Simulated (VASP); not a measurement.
TlSbTe2, space group R-3m:H (No. 166), a = 4.425 Å, b = 4.425 Å, c = 23.303 Å, α = 90.00°, β = 90.00°, γ = 120.00°

```
site  Wyckoff       x       y       z
  Tl       3a  0.0000  0.0000  0.0000
  Te       6c  0.0000  0.0000  0.7570
  Sb       3b  0.6667  0.3333  0.8333
```

Source: an entry of the Crystallography Open Database, as set up for an electronic-structure calculation.

**Describe the coordination of Sb.**

SbTe6: an essentially ideal octahedron (coordination number 6, S = 0.01; next best trigonal prism, S = 16.7). Bonds: 6 × Sb–Te 3.11 Å. The next neighbour, not counted, lies at 4.43 Å.

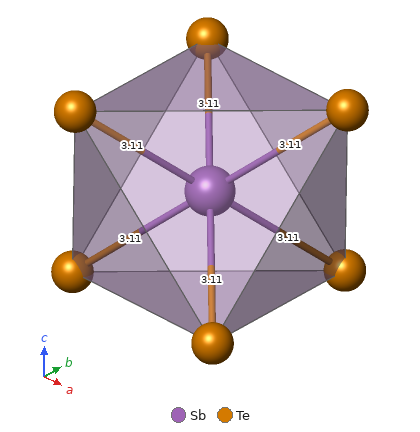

The polyhedron about Sb. Shape measures S are computed against regular polyhedra or, for capped shapes, the nearer of the equal-edge and equal-bond forms.

Cost: the PBE single point behind this (4 atoms in its input) took 6.2 min of wall time on one MPI rank of Intel Xeon Platinum 8488C (Sapphire Rapids). Command: `mpirun -np 1 vasp_std > vasp.out`. The host was shared with other jobs, which can slow a run.
